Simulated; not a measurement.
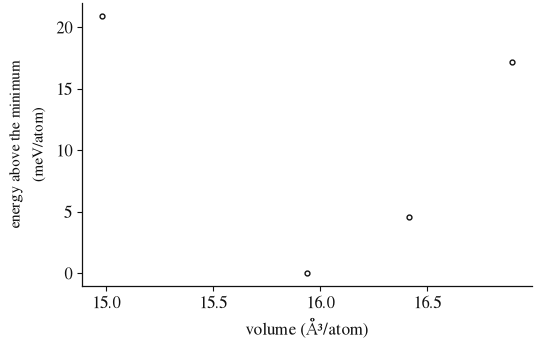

Plotted: energy above the minimum against volume for TiAl₃, space group I4/mmm (No. 139).

Starting cell:
```
Ti Al
1.0
    -1.92267    1.92267    4.31140
     1.92267   -1.92267    4.31140
     1.92267    1.92267   -4.31140
Ti Al
1 3
Cartesian
  0.0000 0.0000 0.0000
  0.0000 0.0000 4.3114
  0.0000 1.9227 2.1557
  1.9227 0.0000 2.1557
```

Method: third-order Birch-Murnaghan fit to density functional energies at scaled volumes of the given relaxed cell, shape and atoms relaxed at each volume (as far as symmetry leaves them free); energies count from the fitted minimum; plane waves with PAW datasets, Γ-centred k mesh. Level: PBE, no spin polarisation.

- wave cutoff: 420 eV
- k mesh: 16×16×16
- occupations: Gaussian
- smearing width: 0.1 eV

The point at volume 15.460 Å³/atom is left out of the plot. What does the calculation give there?

| volume (Å³/atom) | energy above the minimum (meV/atom) |
| --- | --- |
| 15.460 | 4.9 |

Wall time of the runs with 4 atoms in the input, where recorded: PBE fixed-volume relaxation (4 runs), 40 to 82 s each; PBE cell relaxation, 82 s. They ran on one thread of Arm Neoverse V2. The times give a sense of scale, and aren't a controlled comparison. The hosts were shared, and the program was a development build.
